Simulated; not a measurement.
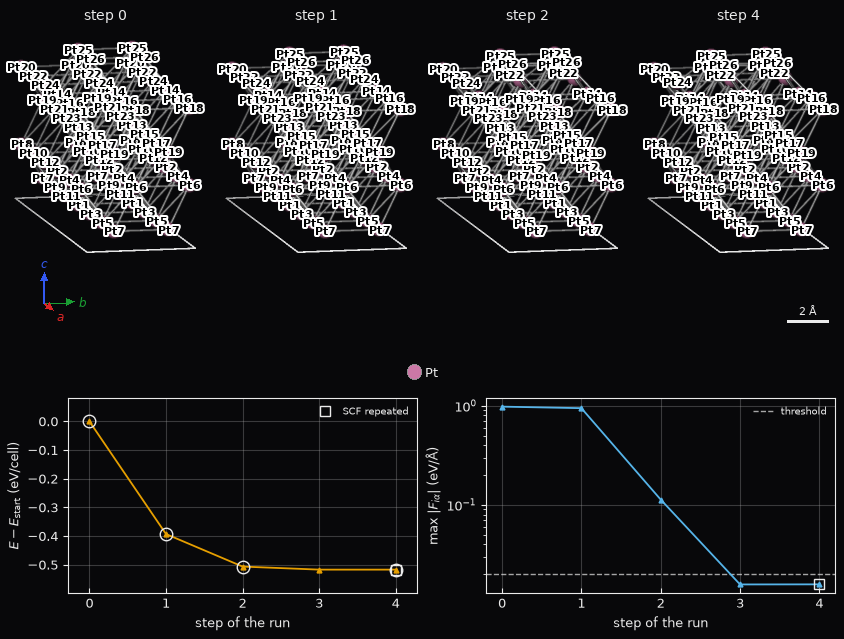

Frames of a constrained relaxation of a slab of composition Pt (cut from the Fm-3m phase), marked on the history of the run. The picture is a ball-and-stick view of the 1 × 2 repeat of the cell, outlined in the plane, without the vacuum (origin shifted), seen slightly off an axis.

Case: stripe over 2 of 6 cells, two steps. 12 atoms are held fixed.

Computed with DFT PBEsol, scalar-relativistic, plane waves, PAW. Set-up: plane-wave cutoff 420 eV; k-point mesh 2 × 12 × 1; occupations gaussian; smearing width 0.1 eV; no spin polarisation; dipole correction; atoms relaxed in a fixed cell; force threshold 0.02 eV/Å; at most 45 steps.

What happens along the run?

Over 3 accepted moves (4 points after the start) the energy falls by 0.517 eV per cell of the calculation. The largest force component left free by the constraints goes from 0.98 to 0.016 eV/Å. 1 step only repeated the SCF at the same geometry. The largest moves, 0.30 Å, are those of Pt25 and Pt26. Pt25 goes at 8° to the normal (−c side). The lattice vectors keep their values. Some distances before and after: Pt14–Pt16 2.771 → 2.996 Å, Pt13–Pt24 2.771 → 2.942 Å, Pt16–Pt18 2.771 → 2.654 Å, Pt13–Pt15 2.771 → 2.886 Å. From step 0 to 1: Pt atoms move most (0.19 Å), energy −0.393 eV per cell of the calculation. From step 1 to 2: Pt14 moves most (0.12 Å), energy −0.113 eV per cell of the calculation. From step 2 to 4: Pt atoms move most (0.04 Å), energy −10.6 meV per cell of the calculation.

| step | E − E(0), meV/atom | largest force component, eV/Å | note |
| --- | --- | --- | --- |
| 0 | 0.00 | 0.9819 |  |
| 1 | -15.10 | 0.9477 |  |
| 2 | -19.46 | 0.1133 |  |
| 3 | -19.87 | 0.0158 |  |
| 4 | -19.87 | 0.0158 | same geometry, SCF repeated |

Cost: a run of the PBEsol relaxation behind this (26 atoms in its input) took 7.4 min of wall time on 4 threads of Intel Xeon Platinum 8488C (Sapphire Rapids), with a peak memory of 5.8 GiB. The command was `dft run input.yaml --threads 4 --pin off --max-ram 11264MiB --backend cpu --events-out ev --progress --plain --runs-dir out`. The host was shared with other jobs. The program was a development build.
